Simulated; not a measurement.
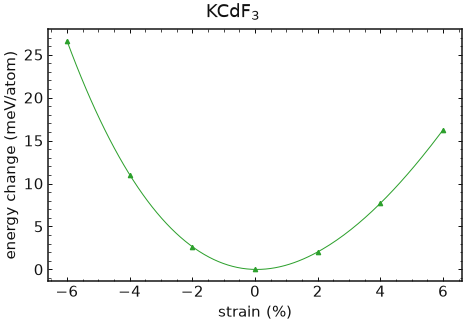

The plot gives the computed energy change against strain for KCdF₃, space group Pm-3m (No. 221).

The given structure:
```xyz
5
Lattice="4.4591 0.0000 0.0000 0.0000 4.4591 0.0000 0.0000 0.0000 4.4591" Properties=species:S:1:pos:R:3 pbc="T T T"
K     0.0000    0.0000    0.0000
Cd    2.2296    2.2296    2.2296
F     0.0000    2.2296    2.2296
F     2.2296    0.0000    2.2296
F     2.2296    2.2296    0.0000
```

Computed with an electronic-structure code: energy, stress and cell of a relaxed crystal along a series of strains, atoms and what the cell freedom names relaxed within the symmetry; stress is positive in compression; plane waves with PAW datasets, Γ-centred k mesh; energies extrapolated to zero smearing. Level: PBE, no spin polarisation.

- wave cutoff: 420 eV
- k mesh: 6×6×6
- occupations: Gaussian
- smearing width: 0.02 eV
- strain kind: stretch along c with a and b held
- cell freedom: cell held, only c stretched

From this curve and the settings, what does the calculation give for the band gap, c/a and stress xx at the same points?

The band gap stays open and runs from 2.944 eV at strain −6 % to 2.918 eV at 6 %, with its largest value, 3.088 eV, at 0 %. The c/a rises from 0.94 at strain −6 % to 1.06 at 6 %. The stress xx falls from 2.23 GPa at strain −6 % to −1.52 GPa at 6 %, and changes sign near 0 %.

```
strain (%)  band gap (eV)   c/a  stress xx (GPa)
        -6          2.944  0.94             2.23
        -4          3.002  0.96             1.42
        -2          3.050  0.98             0.70
         0          3.088  1.00             0.05
         2          3.026  1.02            -0.53
         4          2.969  1.04            -1.05
         6          2.918  1.06            -1.52
```

Run times: 7 timed runs behind this (PBE single point; inputs of 5 atoms) took 4.7 to 7.4 s of wall time each (median 6.2 s), on one thread of Intel Xeon Platinum 8259CL (Skylake/Cascade Lake). Launch command: `dft run input.yaml --threads 1 --pin off --max-ram 2560MiB --backend cpu --events-out ev --progress --plain --runs-dir out`. The hosts were shared with other jobs. The program was a development build.
